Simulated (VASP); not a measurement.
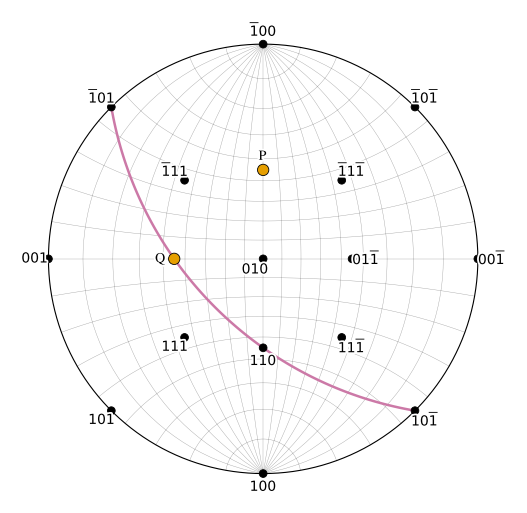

Stereographic projection of plane normals (upper hemisphere) centred on (0 1 0). Crystal: BiF₃, a cell listed in the Materials Project, as set up for an electronic-structure calculation. The drawing is computed from the coordinates (standard cell, symmetry found to 0.002 Å).

a = 5.765 Å, b = 5.765 Å, c = 5.765 Å, α = 90.00°, β = 90.00°, γ = 90.00°.

> Index the poles marked P, Q.

P is (−1 1 0), 45.0° from the centre; Q is (0 1 1), 45.0° from the centre.

> Which zone does the coloured great circle trace?

The zone [1 −1 1]: its poles satisfy h − k + l = 0.

> What is the angle between the normals of (1 0 1) and (1 1 1), and what are their d_hkl = 1/|g|?

35.3°; d = 4.076 Å and 3.328 Å.

The PBE single point behind this (4 atoms in its input) took 86 s of wall time on one MPI rank of AMD EPYC 7571. Launch command: `mpirun -np 1 vasp_std > vasp.out`. The host was shared with other jobs, which can slow a run.
